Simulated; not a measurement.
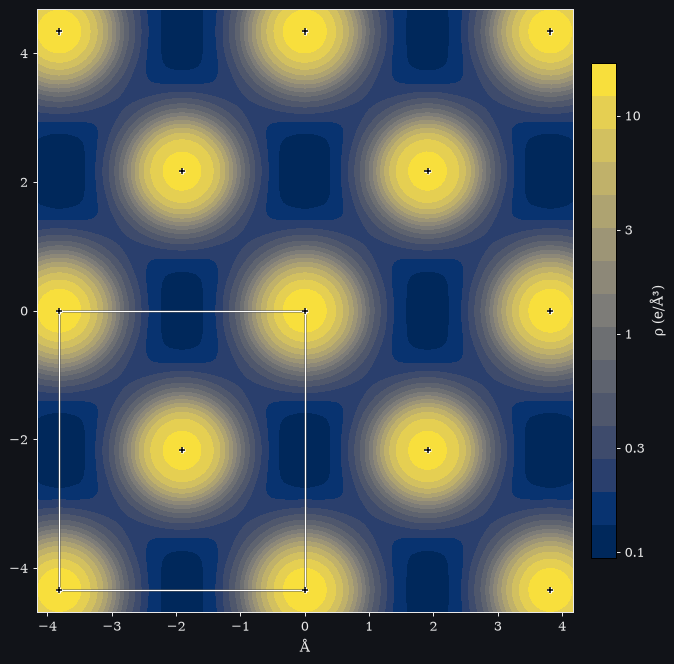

The valence electron density on a plane through atoms (crosses mark nuclei in the plane).

The calculation used DFT PBEsol, scalar-relativistic, plane waves, PAW.

Candidates:
A. HgPd, a = 3.07 Å, b = 3.07 Å, c = 3.82 Å, α = 90.00°, β = 90.00°, γ = 90.00°. Space group P4/mmm; changed on purpose from its base cell (volume × 1.06, shape and atoms relaxed); computed pressure about −7 GPa in this cell.
B. Ti, a = 2.90 Å, b = 2.90 Å, c = 4.59 Å, α = 90.00°, β = 90.00°, γ = 120.00°. Space group P6₃/mmc; computed without spin polarisation.
C. ScAl, a = 3.26 Å, b = 3.26 Å, c = 3.55 Å, α = 90.00°, β = 90.00°, γ = 90.00°. Space group P4/mmm; a structure from a database of computed crystals, not necessarily the ambient phase; changed on purpose from its base cell (uniaxial strain along c, a, b and atoms relaxed: +6.0 %).

Which system is this?

Answer. Candidate A: HgPd on the (110) plane of the conventional cell, which holds Hg and Pd. Hg–Pd (2.89 Å): ρ is about 0.25 e/Å³ halfway.

Wall time of the runs with 2 atoms in the input: PBEsol fixed-volume relaxation, 20 s; PBEsol cell relaxation (2 runs), 20 to 45 s each. They ran on one thread of Arm Neoverse V2 or Intel Xeon 6975P-C (Granite Rapids). This isn't a like-for-like benchmark. The hosts were shared, so the times are rough. The program was a development build.
